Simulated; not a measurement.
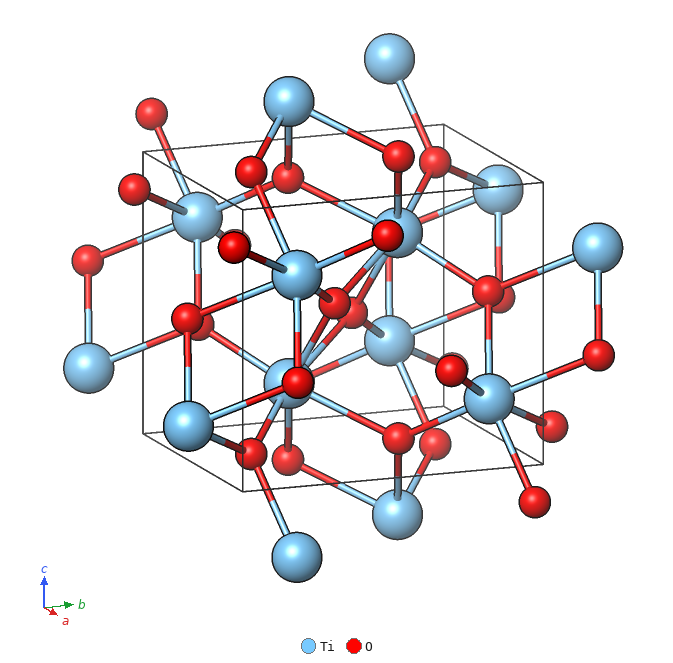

Ball-and-stick representation of a periodic structure, projected slightly off an axis. The wireframe shows the conventional unit cell. Bonded atoms from the next cells complete the picture.

Edges and angles: a = 4.39 Å, b = 5.25 Å, c = 4.70 Å, α = 90.00°, β = 90.00°, γ = 90.00°.

The composition is TiO$_{2}$.

> Name the space group.

Pbcn (No. 60), with Ti on 4c and O on 8d.

> What does the coordination shell of Ti look like?

Each Ti has six O in a distorted octahedral arrangement at about 1.8 to 2.0 Å. Some metal-metal contacts may not be counted.

> To which atoms is each O bonded?

Three Ti at about 1.8 to 2.0 Å.

> What is the topology of the bonding, in broad terms?

The bonds build a three-dimensional framework.

The model was built from a structure listed in the Materials Project. Earlier steps of the study may have refined or changed the cell and positions. The program was used for an electronic-structure calculation on it.

At this level of theory the cell isn't at rest (compressed, at 25 GPa), so its distances can differ from those at equilibrium, the more so the softer the solid.

Time and hardware: the run behind this (12 atoms in its input) took 37 s on 2 threads of Arm Neoverse V1, with a peak memory of 0.52 GiB. The command was `dft run input.yaml --threads 2 --pin off --max-ram 5120MiB --backend cpu --events-out ev --progress --plain --runs-dir out`. The host was shared, so the time is rough. The program was a development build.
